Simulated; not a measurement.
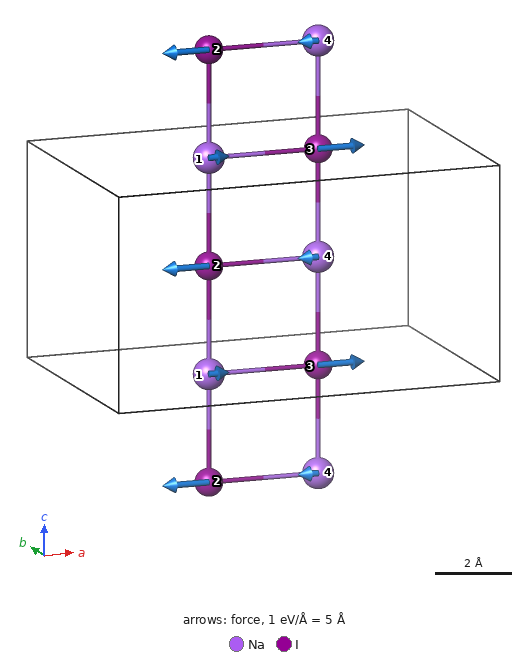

Starting geometry of a wire of composition NaI with the computed forces as blue arrows. A ball-and-stick model of the cell of the calculation, with the vacuum cut short, seen slightly off an axis.

Case: ladder chain of atoms.

These are results of DFT PBE, scalar-relativistic, plane waves, PAW, not measurements.

Input
```yaml
crystal:
  lattice:
    - [12.1, 0.0, 0.0]
    - [0.0, 9.3, 0.0]
    - [0.0, 0.0, 5.8753744014]
  atoms:
    - { symbol: Na, position: [0.3725383653, 0.5, 0.0], spin: 0.5 }
    - { symbol: I, position: [0.3725383653, 0.5, 0.5], spin: 0.5 }
    - { symbol: I, position: [0.6274616347, 0.5, 0.0], spin: 0.5 }
    - { symbol: Na, position: [0.6274616347, 0.5, 0.5], spin: 0.5 }
basis:
  ecutwfc: 420
kpoints:
  mp_grid: { grid: [1, 1, 11] }
hamiltonian:
  xc: pbe
scf:
  occupations: { method: gaussian, width: 0.05 }
output:
  forces: true
  stress: true
  eigenvalues: true
  populations: true
  write_density: true
  write_potential: true
  elf: true
  volumetric_format: npy
magnetization:
  spin_polarized: true
relax:
  adjacent_minimum: "off"
  f_tol: 0.01
  max_steps: 45
  cell: { fix: [a, b, alpha, beta, gamma], stress_tol: 0.03 }
```

Launched with:
```bash
dft run input.yaml --threads 2 --pin off --max-ram 5120MiB --backend cpu --events-out ev --progress --plain --runs-dir out
```

### Is this structure relaxed? If not, where do the atoms go?

It isn't relaxed: the largest force vector, on I atoms, is 0.26 eV/Å. The atoms end up moving mostly along the starting forces (cosine between the two patterns 0.92). The largest moves relative to the structure's centre, 0.33 Å, are those of Na1 and Na4. By element the largest moves are Na 0.33 Å, I 0.31 Å. Along the periodic axis the drawn cell goes c 5.875 → 5.856 Å (−0.3 %). Near-neighbour distances that change, for instance: I3–Na4 2.938 → 2.998 Å, I2–Na4 3.085 → 3.065 Å. Bond angles that change, for instance: I2–Na1–I2 180.0° → 155.3°, Na4–I3–Na4 180.0° → 155.3°, I2–Na1–I3 90.0° → 102.4°. The energy falls by 0.135 eV per cell of the calculation in 4 accepted moves (5 points after the start). The largest force component goes from 0.26 to 0.0054 eV/Å. At 1 point the geometry stayed and the basis and grid were re-selected for the new cell (energy shift of less than 0.05 meV per cell of the calculation at most each time). The program noted that the starting moments weren't kept.

Time and hardware: the PBE cell relaxation behind this (4 atoms in its input) needed 74 s of wall time on 2 threads of Arm Neoverse V1, with a peak memory of 0.9 GiB. The host was shared, and the program was a development build.
